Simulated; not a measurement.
System: TiSi.

Input file:

```
crystal:
  lattice:
    - [3.6264976859, 0.0, 0.0]
    - [0.0, 7.6154738009, 0.0]
    - [0.0, 0.0, 4.1678530543]
  atoms:
    - { symbol: Ti, position: [-0.0165448885, 0.5, 0.05075] }
    - { symbol: Ti, position: [0.5, 0.5, 0.55075] }
    - { symbol: Ti, position: [0.5, 0.0, 0.55075] }
    - { symbol: Ti, position: [0.0, 0.0, 0.05075] }
    - { symbol: Si, position: [0.0, 0.75, 0.55075] }
    - { symbol: Si, position: [0.0, 0.25, 0.55075] }
    - { symbol: Si, position: [0.5, 0.25, 0.05075] }
    - { symbol: Si, position: [0.5, 0.75, 0.05075] }
basis:
  ecutwfc: 500
kpoints:
  mp_grid: { grid: [12, 6, 10] }
hamiltonian:
  xc: r2scan
scf:
  occupations: { method: gaussian, width: 0.15 }
output:
  forces: true
  stress: true
  eigenvalues: true
  write_density: true
  write_potential: true
  elf: true
  volumetric_format: npy
```

Run with:

```sh
dft run input.yaml --threads 2 --pin off --max-ram 5120MiB --backend cpu --events-out ev --progress --plain --runs-dir out
```

Below, planes, directions and counts refer to the conventional cell (a = 4.17 Å, b = 7.62 Å, c = 3.63 Å, α = 90.00°, β = 90.00°, γ = 90.00°).

Space group Pmm2; changed on purpose from its base cell (atom 1 (Ti) moved -0.060 A along Cartesian [1 0 0]); not relaxed (largest force 0.7 eV/Å); computed without spin polarisation.

Computed with DFT r2SCAN, scalar-relativistic, plane waves, PAW.

**What will maps of the valence pseudo-density and electron localisation function show?**

Ti–Si (2.82 Å): ρ at the midpoint is about 0.23 e/Å³; the ELF peaks at about 0.70 in the valence shell of Si, 1.0 Å from its nucleus, and is about 0.35 at the midpoint.

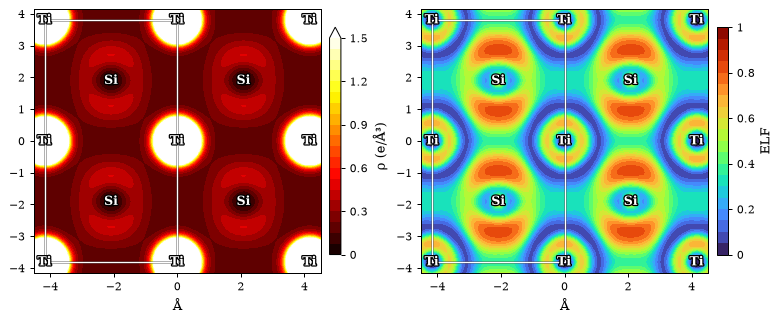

Computed valence pseudo-density and electron localisation function on the (001) plane of the conventional cell, in this order. 

The density is the valence pseudo-density of a PAW calculation; it isn't the true density close to the nuclei.

Time and hardware: the r2SCAN single point behind this (8 atoms in its input) needed 46 s of wall time on 2 threads of Intel Xeon 6975P-C (Granite Rapids), with a peak memory of 1.1 GiB. The host was shared, so the time is rough. The program was a development build.
